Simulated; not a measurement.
Consider Ta$_{2}$Be.

Space group I4/mcm. Spin-orbit coupling, left out here, splits and shifts the levels of such heavy elements, by tenths of an eV up to several eV. The cell comes from a database of computed structures, not from a measurement.

```
Ta Be
1.0
     6.01890    0.00000    0.00000
     0.00000    6.01890    0.00000
     0.00000    0.00000    4.90231
Ta Be
8 4
Direct
  0.16020 0.33980 0.50000
  0.66020 0.83980 0.00000
  0.16020 0.66020 0.00000
  0.66020 0.16020 0.50000
  0.83980 0.33980 0.00000
  0.33980 0.83980 0.50000
  0.33980 0.16020 0.00000
  0.83980 0.66020 0.50000
  0.00000 0.00000 0.25000
  0.50000 0.50000 0.75000
  0.00000 0.00000 0.75000
  0.50000 0.50000 0.25000
```

All numbers below come from an electronic-structure code, DFT r2SCAN, scalar-relativistic, plane waves, PAW.

> What makes up the frontier states of this crystal?

The calculation finds no gap at the Fermi level. The states at the Fermi level: Ta 5d (90 %) by Löwdin projection on a minimal orbital set; in space Ta about 85 % and Be about 15 %.

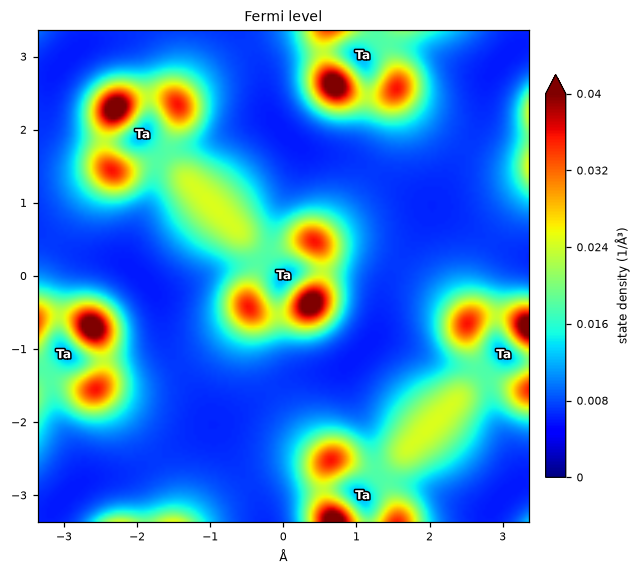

Computed densities of these states (window −0.25 to +0.25 eV about the Fermi level) on the (001) plane of the conventional cell.

In a PAW calculation such maps are meaningful between the atoms, not at the nuclei.

The run took 21 s on 2 threads of Arm Neoverse V1, on a shared host, peak memory 0.73 GiB.
